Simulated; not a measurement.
NaCNO

The calculation's input:

```
crystal:
  lattice:
    - [3.1030158767, -1.7895571039, -0.3691538944]
    - [3.1030158767, 1.7895571039, -0.3691538944]
    - [-3.2623310078, 0.0, 5.4540706968]
  atoms:
    - { symbol: Na, position: [0.9907227882, 0.9907227882, 0.4800019781] }
    - { symbol: C, position: [0.9978585431, 0.9978585431, 0.9923235387] }
    - { symbol: "N", position: [0.1682242281, 0.1682242281, 0.227009902] }
    - { symbol: O, position: [0.8231954407, 0.8231954407, 0.7506655811] }
basis:
  ecutwfc: 420
kpoints:
  mp_grid: { grid: [8, 8, 6] }
hamiltonian:
  xc: pbe
  dispersion: d3bj
scf:
  occupations: { method: gaussian, width: 0.05 }
output:
  forces: true
  stress: true
  eigenvalues: true
  write_density: true
  write_potential: true
  elf: true
  volumetric_format: npy
```

Launched as:

```sh
dft run input.yaml --threads 1 --pin off --max-ram 2560MiB --backend cpu --events-out ev --progress --plain --runs-dir out
```

Below, planes, directions and counts refer to the conventional cell (a = 6.25 Å, b = 3.58 Å, c = 5.56 Å, α = 90.00°, β = 115.19°, γ = 90.00°).

Space group Cm; a structure from a database of computed crystals, not necessarily the ambient phase.

Level of theory: DFT PBE+D3(BJ), scalar-relativistic, plane waves, PAW.

The density is the valence pseudo-density of a PAW calculation; it isn't the true density close to the nuclei.

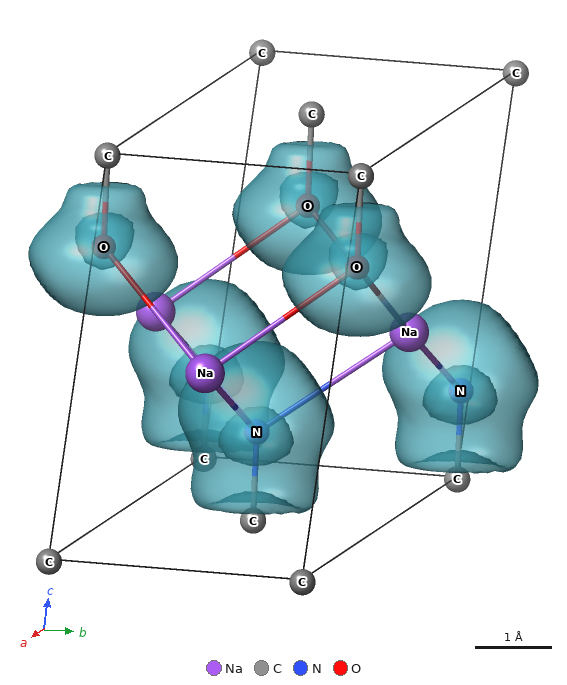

Figure 1. Isosurface of the ELF at 0.7 (cyan), seen slightly off an axis. Core shells and regions of very low density are left out. Sticks mark near contacts.

Describe the localisation domains.

Answer. At this value the surface marks out two regions on N in which the atom's valence shell and bonds are merged and two regions on O in which the atom's valence shell and bonds are merged, counted in one cell of 8 atoms. Regions shared between cells count once. Along the contacts the grid gives the following. C–N (1.19 Å): the ELF peaks at about 0.85 between the atoms (inside overlapping PAW spheres, so only a guide) (a multiple bond). C–O (1.23 Å): the ELF peaks at about 0.85 between the atoms (inside overlapping PAW spheres, so only a guide); a short, multiple covalent bond.

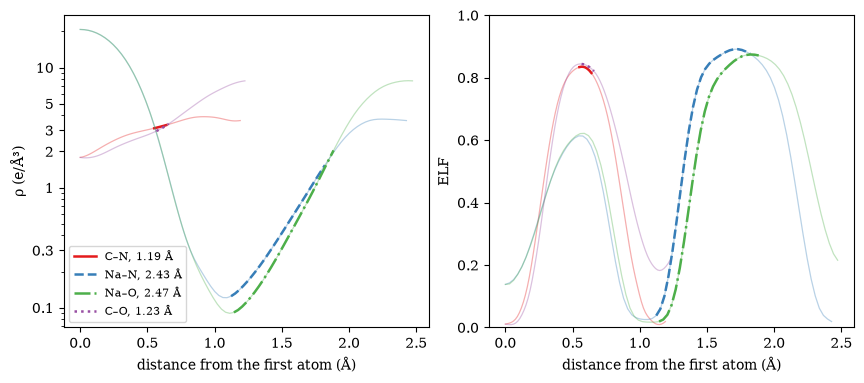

Figure 2. Valence pseudo-density and electron localisation function along straight lines between neighbouring atoms. Thin, pale parts lie inside the atomic spheres.

What can be read from the curves?

Answer. C–N (1.19 Å): the density is about 3.2 e/Å³ at the midpoint; the ELF peaks at about 0.85 between the atoms (inside overlapping PAW spheres, so only a guide); a short, multiple covalent bond.
Na–N (2.43 Å): ρ is about 0.15 e/Å³ halfway; the ELF peaks at about 0.90 in the valence shell of N, 0.7 Å from its nucleus, and is about 0.15 at the midpoint; an ionic contact with no shared pair.
Na–O (2.47 Å): ρ is about 0.11 e/Å³ halfway; the ELF peaks at about 0.85 in the valence shell of O, 0.6 Å from its nucleus, and is about 0.05 at the midpoint (a largely ionic contact).
C–O (1.23 Å): ρ at the midpoint is about 3.2 e/Å³; the ELF peaks at about 0.85 between the atoms (inside overlapping PAW spheres, so only a guide); a multiple bond.

Metal or insulator at this level of theory?

Answer. It is gapped, with a Kohn–Sham gap of 4.5 eV on the k-point mesh, an upper bound to the gap of this method.

Cost: the PBE+D3(BJ) single point behind this (4 atoms in its input) needed 14 s (wall time) on one thread of Arm Neoverse V2, with a peak memory of 0.4 GiB. The host was shared, and the program was a development build.
